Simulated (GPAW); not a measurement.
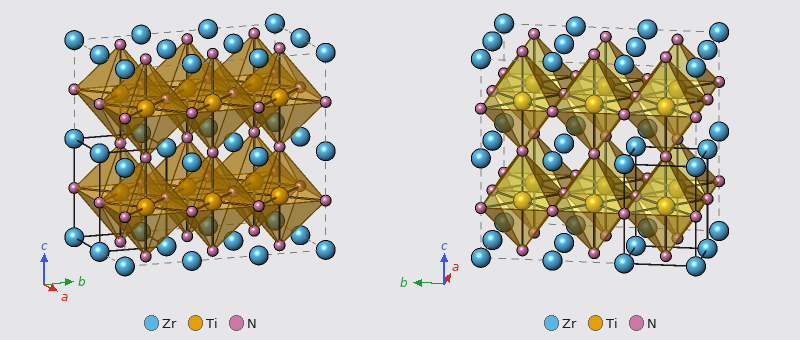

Polyhedra are drawn about Ti (bonds: N–Ti below 2.5 Å); other atoms are plain spheres. Two views of the same piece.

The compound is ZrTiN2 (space group P4/mmm, No. 123), taken as a cell listed in the Materials Project, as set up for an electronic-structure calculation.

Q: What figure surrounds each Ti atom, and what does it share with the other drawn polyhedra?

A: Ti: TiN6 octahedron, sharing corners with six neighbours and edges with four neighbours.

Q: What is the connectivity of the polyhedra: isolated, groups, chains, layers or framework?

A: They form a three-dimensional framework of corner- and edge-sharing octahedra.

The PBE single point behind this (4 atoms in its input) needed 87 s on one thread of Arm Neoverse V2. The host was shared, so the time is rough.
